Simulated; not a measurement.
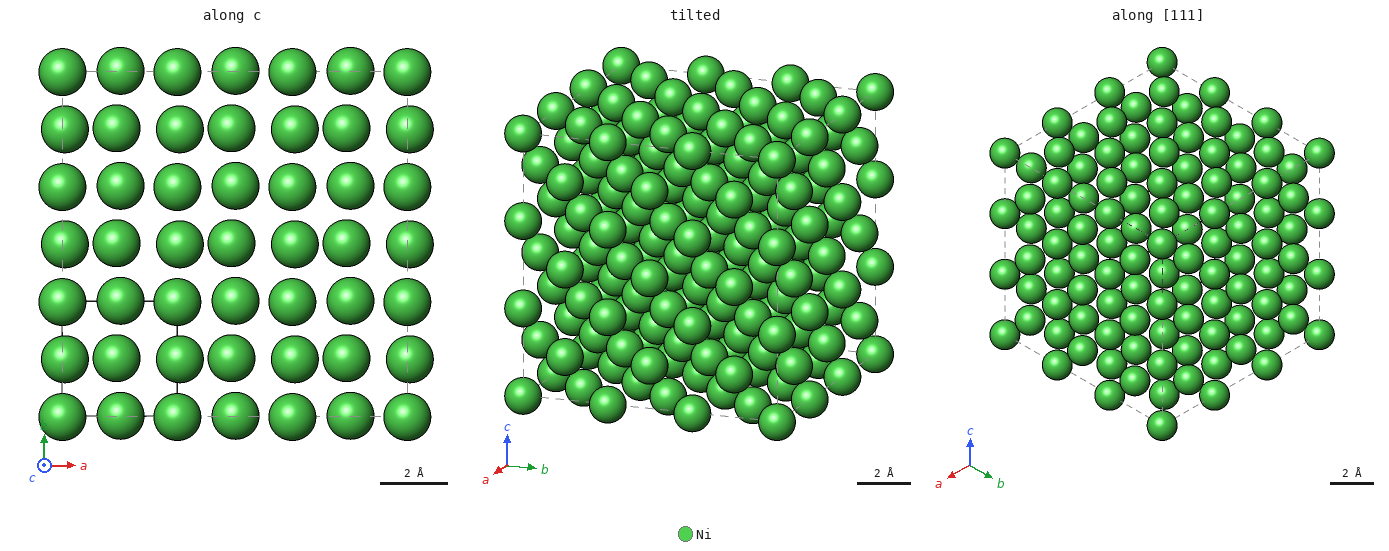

Shown here is a spheres-only view of the crystal, taken along the c axis, slightly off an axis and along [111]. A block of 3×3×3 cells is shown, with one unit cell in solid outline. Cell: a = 3.463 Å, b = 3.463 Å, c = 3.463 Å, α = 90.00°, β = 90.00°, γ = 90.00°.

Characterise what is shown.

The element is nickel. The space group is P1: only translations remain. It is a distorted form of a face-centred cubic structure, space group Fm-3m (No. 225) within 0.25 Å: face-centred cubic (Cu type). The cell holds four atoms.

The initial geometry was a structure as deposited in the Crystallography Open Database. The cell was then strained or its atoms displaced on purpose. It was set up as input for a calculation with the program.

The PBEsol single point behind this (4 atoms in its input) was stopped at its time limit after 99 s of wall time on one thread of Arm Neoverse V2, with a peak memory of 1.4 GiB. The host was shared, and the program was a development build.
